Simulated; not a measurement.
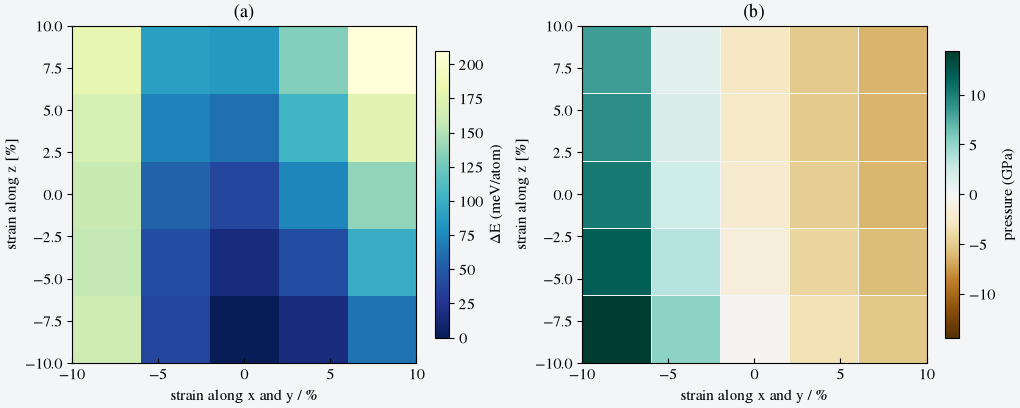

TlF (I4/mmm, No. 139; 2 atoms in the cell). 
- The cell is strained homogeneously, by one strain along x and y and another along z, with fractional coordinates fixed (x along [1 0 0], z along [0 0 1] of the conventional cell).
- First axis: strain along x and y. Second axis: strain along z.
- The scan uses a 5 × 5 grid.
- Points are written as (first, second).
- Energies: meV/atom, counted from the lowest grid point.
- The reference cell is the one listed in the database, not relaxed at this level.
- Method: DFT LDA, scalar-relativistic, plane waves, PAW. Settings: cutoff 420 eV, k-mesh 10×10×10, gaussian smearing 0.05 eV, no spin polarisation.

Panel (a) is the energy; panel (b) is the computed pressure, in GPa.

In the figure: one coloured cell a grid point.

> How does the pressure vary over the map, and what is it at the lowest grid point?

It runs from −6.3 GPa at (8 %, 4 %) to 14.4 GPa at (−8 %, −8 %). At the lowest grid point, (0 %, −8 %), it is −0.2 GPa. That point lies on the edge of the scan.
